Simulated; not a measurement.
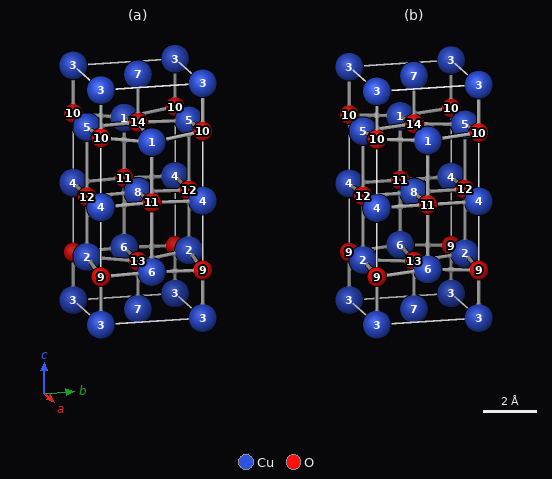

The structure of a crystal of Cu$_{4}$O$_{3}$ (built on the database type) before (left) and after (right) a relaxation, at one scale.

Style: ball-and-stick. Shown: the cell of the calculation, slightly off an axis.

Case: structure listed in a database for this formula (P4/nmm, No. 129).

These are results of DFT r2SCAN, scalar-relativistic, plane waves, PAW, not measurements.

Input
```yaml
crystal:
  lattice:
    - [4.0125808581, 0.0, 0.0]
    - [0.0, 4.0125808581, 0.0]
    - [0.0, 0.0, 9.1951792308]
  atoms:
    - { symbol: Cu, position: [0.0, 0.5, 0.763277602], spin: 0.39 }
    - { symbol: Cu, position: [0.5, 0.0, 0.236722398], spin: 0.39 }
    - { symbol: Cu, position: [0.0, 0.0, 0.0] }
    - { symbol: Cu, position: [0.0, 0.0, 0.5] }
    - { symbol: Cu, position: [0.5, 0.0, 0.7898351281] }
    - { symbol: Cu, position: [0.0, 0.5, 0.2101648719] }
    - { symbol: Cu, position: [0.5, 0.5, 0.0] }
    - { symbol: Cu, position: [0.5, 0.5, 0.5] }
    - { symbol: O, position: [0.0, 0.0, 0.2039871834] }
    - { symbol: O, position: [0.0, 0.0, 0.7960128166] }
    - { symbol: O, position: [0.0, 0.5, 0.5068338621] }
    - { symbol: O, position: [0.5, 0.0, 0.4931661379] }
    - { symbol: O, position: [0.5, 0.5, 0.2039871834] }
    - { symbol: O, position: [0.5, 0.5, 0.7960128166] }
basis:
  ecutwfc: 500
kpoints:
  mp_grid: { grid: [10, 10, 4] }
hamiltonian:
  xc: r2scan
scf:
  occupations: { method: gaussian, width: 0.1 }
output:
  forces: true
  stress: true
  eigenvalues: true
  populations: true
magnetization:
  spin_polarized: true
relax:
  adjacent_minimum: "off"
  f_tol: 0.01
  max_steps: 80
  cell: { stress_tol: 0.05 }
```

Command:
```bash
dft run input.yaml --threads 1 --pin off --max-ram 3072MiB --backend cpu --events-out ev --progress --plain --runs-dir out
```

What changed between the two?

The largest moves relative to the cell, 0.12 Å, are those of Cu5 and Cu6. Cu5 goes along −c. Largest moves by element: Cu 0.12 Å, O 0.06 Å. The drawn cell changes as follows: a = b unchanged at 4.013 Å, c 9.195 → 9.142 Å (−0.6 %); the volume changes by −0.5 %. Among the contacts that change: Cu5–O12 2.728 → 2.536 Å, Cu1–O11 2.358 → 2.512 Å, Cu1–O10 2.029 → 2.015 Å. Bond angles that change, for instance: O9–Cu2–O9 162.9° → 169.9°, Cu2–O9–Cu2 162.9° → 169.9°, O10–Cu5–O10 176.8° → 170.8°. The space group stays P4/nmm (No. 129). After 4 accepted moves (6 points after the start) the energy has fallen by 1.0 meV per atom. Largest force component: 0.082 eV/Å at the start, 0.0064 eV/Å at the end. The pressure goes from −0.25 to 0.04 GPa. The line search rejected the trial step at point 4 of the run, counted from 0. The SCF was repeated once at an unchanged geometry on a basis and grid sized afresh for the cell, which shifted the energy by 0.1 meV per atom at most. The program noted that the starting moments weren't kept.

Run time: a run of the r2SCAN cell relaxation behind this (14 atoms in its input) took 60 min (wall time) on one thread of Arm Neoverse V2, with a peak memory of 2 GiB. The host was shared, and the program was a development build.
